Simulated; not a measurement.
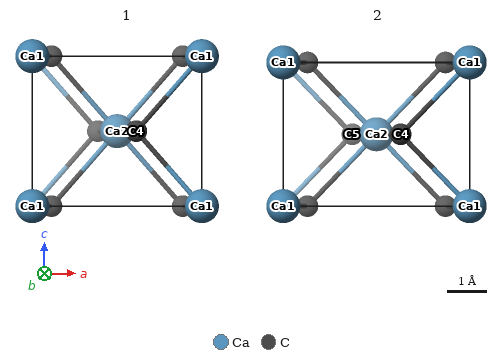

Two geometries of crystalline CaC$_{2}$ (set up in Pnnm), drawn at one scale. One is the start of a relaxation, the other its converged end. A ball-and-stick model of the cell of the calculation, seen along the b axis.

All numbers below come from DFT PBEsol, scalar-relativistic, plane waves, PAW. Set-up: plane-wave cutoff 420 eV; k-point mesh 6 × 4 × 6; occupations gaussian; smearing width 0.02 eV; no spin polarisation; cell and atoms relaxed; force threshold 0.005 eV/Å; at most 80 steps.

Q: Which of the two is the end point?

A: Structure 2 is the relaxed one. After 13 accepted moves (18 points after the start) the energy has fallen by 0.366 eV per cell of the calculation. Largest force component: 0.027 eV/Å at the start, 0.0013 eV/Å at the end. The pressure goes from −2.47 to 0.00 GPa. The line search rejected the trial steps at points 3, 10 of the run, counted from 0. The SCF was repeated 3 times at an unchanged geometry on a basis and grid sized afresh for the cell, which shifted the energy by 8.6 meV per cell of the calculation at most. The largest moves relative to the cell, 0.35 Å, are those of C atoms. Ca stays in place. The volume changes by −6.2 %, with a 4.407 → 4.844 Å (+9.9 %), b 5.904 → 5.261 Å (−10.9 %), c 3.897 → 3.734 Å (−4.2 %). Among the contacts that change: C–Ca 3.370 → 2.705 Å, C–Ca 2.620 → 2.704 Å, C–Ca 2.617 → 2.589 Å. Bond angles that change, for instance: Ca–C–C 116.3° → 76.6°, Ca–C–C 115.5° → 133.9°, C–Ca–C 88.9° → 99.2°. The space group (tolerance 0.01 Å) goes from Pnnm (No. 58) to Immm (No. 71). Cost: 70 s on 2 threads of Arm Neoverse V1, with other jobs on the host, peak memory 0.41 GiB.
